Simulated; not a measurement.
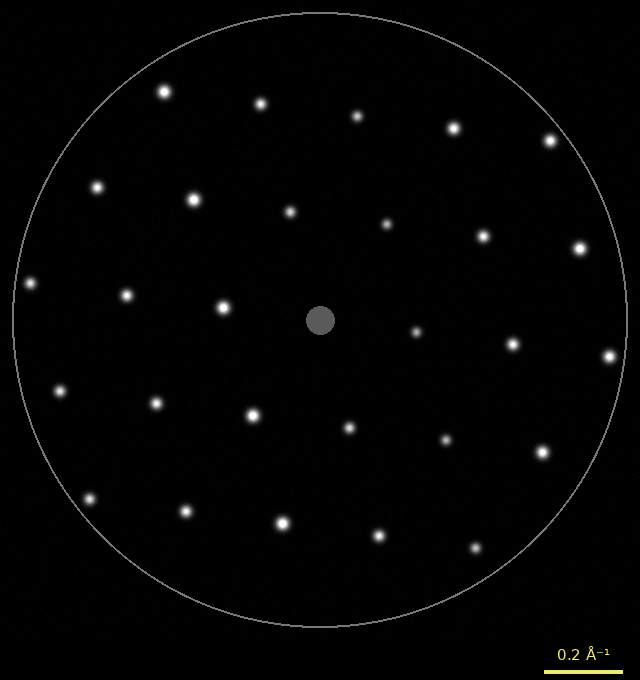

Simulated LEED pattern at 140 eV and normal incidence, from the upper face of a slab model. Spot positions follow from the surface net; brightness is a rough single-scattering estimate from the outer layers, good only for telling present from absent.

Find the real-space surface cell from the pattern.

Answer. The spots form an oblique reciprocal net with shortest vectors 0.250 and 0.287 Å⁻¹ at 67.4°. The primitive real-space mesh has edges 3.77 and 4.34 Å at 67.4° (or its supplement) and area 15.1 Å².

The slab has composition BN (12 atoms a cell, 6.3 Å thick). Structure: coordinates from a relaxation in a fixed cell under constraints with DFT PBEsol, scalar-relativistic, plane waves, PAW.

Timing: a run of the PBEsol relaxation behind this (12 atoms in its input) took 2 min of wall time on one thread of Intel Xeon 6975P-C (Granite Rapids), with a peak memory of 0.68 GiB. The host was shared, and the program was a development build.
